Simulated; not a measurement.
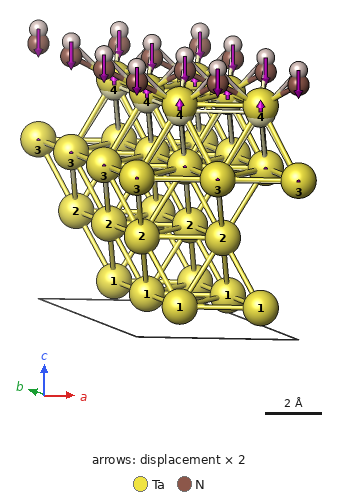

This is a constrained relaxation of a slab of composition Ta4N (cut from the Fm-3m phase). The starting structure is drawn faded, the final one solid; purple arrows show the displacements, magnified 2 times.

The picture is a ball-and-stick view of the 2 × 3 repeat of the cell, outlined in the plane, without the vacuum, seen slightly off an axis.

Case: N put at a hollow Ta-Ta-Ta site. The slab is the (1 1 1) face of Ta with N on it. 2 atoms are held fixed.

Computed with an electronic-structure code, DFT PBEsol, scalar-relativistic, plane waves, PAW.

The input:
```yaml
crystal:
  lattice:
    - [2.952588334, 0.0, 0.0]
    - [-1.476294167, 2.5570165042, 0.0]
    - [0.0, 0.0, 26.2323348389]
  atoms:
    - { symbol: Ta, position: [0.6666666667, 0.3333333333, 0.3240275809] }
    - { symbol: Ta, position: [0.3333333333, 0.6666666667, 0.415928599] }
    - { symbol: Ta, position: [0.0, 0.0, 0.5077378576] }
    - { symbol: Ta, position: [0.6666666667, 0.3333333333, 0.5991526892] }
    - { symbol: "N", position: [0.0, 0.0, 0.6647206233] }
basis:
  ecutwfc: 420
kpoints:
  mp_grid: { grid: [12, 12, 1] }
hamiltonian:
  xc: pbesol
scf:
  occupations: { method: gaussian, width: 0.1 }
output:
  forces: true
  eigenvalues: true
  write_density: true
  write_potential: true
  elf: true
  volumetric_format: npy
relax:
  adjacent_minimum: "off"
  f_tol: 0.03
  max_steps: 70
  constraints: [{ sites: [0, 1] }]
efield:
  axis: 3
  dipole_correction: true
  ramp_width: 0.04
```

Launched with:
```bash
dft run input.yaml --threads 2 --pin off --max-ram 5120MiB --backend cpu --events-out ev --progress --plain --runs-dir out
```

Question: Which element moves most?

Answer: Nitrogen: up to 0.53 Å, against 0.24 Å for tantalum.

Question: What did the optimiser do to the structure, and how much energy did it gain?

Answer: The atom that moves furthest is N5 (0.53 Å along the normal (−c)). By element the largest moves are N 0.53 Å, Ta 0.24 Å. The lattice vectors keep their values. Among the contacts that change: Ta4–N5 2.422 → 1.951 Å, Ta3–Ta4 2.942 → 3.095 Å, Ta2–Ta3 2.951 → 2.995 Å. Bond angles that change, for instance: Ta4–N5–Ta4 75.1° → 98.3°. Over 5 accepted moves (6 points after the start) the energy falls by 3.537 eV per cell of the calculation. The largest force component left free by the constraints goes from 5.2 to 0.0022 eV/Å. The line search rejected the trial step at point 3 of the run, counted from 0. Cost: 56 s on 2 threads of Arm Neoverse V1, with other jobs on the host, peak memory 0.46 GiB.

Limits of the set-up: the cell has an odd number of electrons but was run without spin polarisation; the periodic images lie only 3.0 Å apart, so the values are limited by the cell's size.
